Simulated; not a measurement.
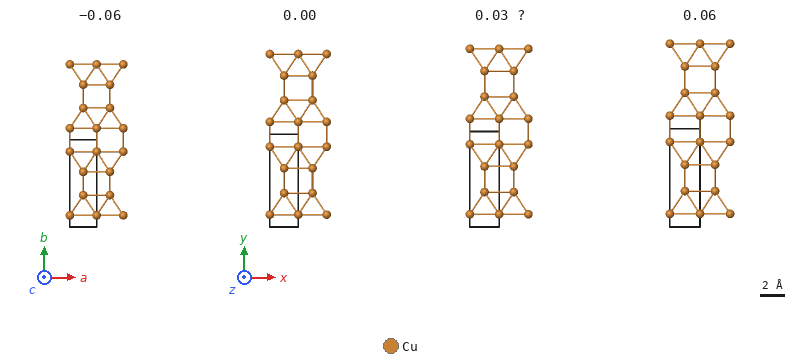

A scan of solid Cu (Cmcm): the cell is strained equally along x and y, with the atoms kept at their fractional coordinates. x, y and z are the Cartesian axes of the input. The picture is a ball-and-stick view of the conventional cell (2 times the calculation's cell), repeated 1 × 1 × 1 with one cell outlined, repeated 2 × 2 × 2 with one cell outlined, seen along the c axis. Lengths and directions refer to the drawn axes.

Theory: DFT PBEsol, scalar-relativistic, plane waves, PAW. Set-up: plane-wave cutoff 420 eV; k-point mesh 20 × 20 × 20; occupations gaussian; smearing width 0.15 eV; no spin polarisation. Energies (free energies at the smearing named) are counted from the cell as listed in its source, which wasn't relaxed.

```
 strain  E − E(ref) (meV/atom)
−0.0600                  101.1
−0.0450                   50.8
−0.0300                   18.8
−0.0150                    2.6
 0.0000                    0.0
 0.0150                    9.1
 0.0300                      ?
 0.0450                   55.9
 0.0525                   72.6
 0.0600                   90.9
```

> Fill in the missing row.

A straight line between the two neighbours gives 32.5 meV/atom. A cubic through the four nearest rows (0.0000, 0.0150, 0.0450, 0.0525) gives, with Lagrange weights, (−0.1429)(0.0) + (0.6000)(9.1) + (1.0000)(55.9) + (−0.4571)(72.6) = 28.2 meV/atom. The calculation gives 28.3 meV/atom, so the cubic is 0.1 meV/atom too low and the straight line 4.2 meV/atom too high, as the curve bends upwards here.

The whole profile:

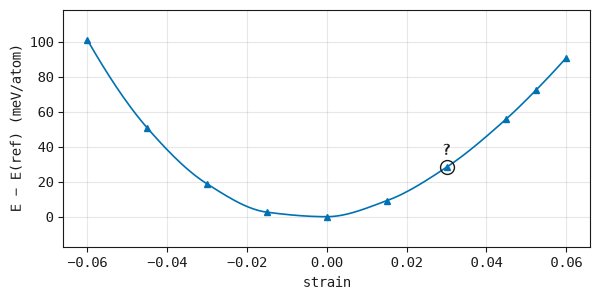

Cost: 10 of the runs behind this (PBEsol single point; inputs of 2 atoms) needed 24 to 53 s of wall time each (median 30 s), on one thread of Arm Neoverse V2 or Intel Xeon at 2.7 GHz. Launch command: `dft run input.yaml --threads 1 --pin off --max-ram 2560MiB --backend cpu --events-out ev --progress --plain --runs-dir out`. The hosts were shared, so the times are rough. The program was a development build.
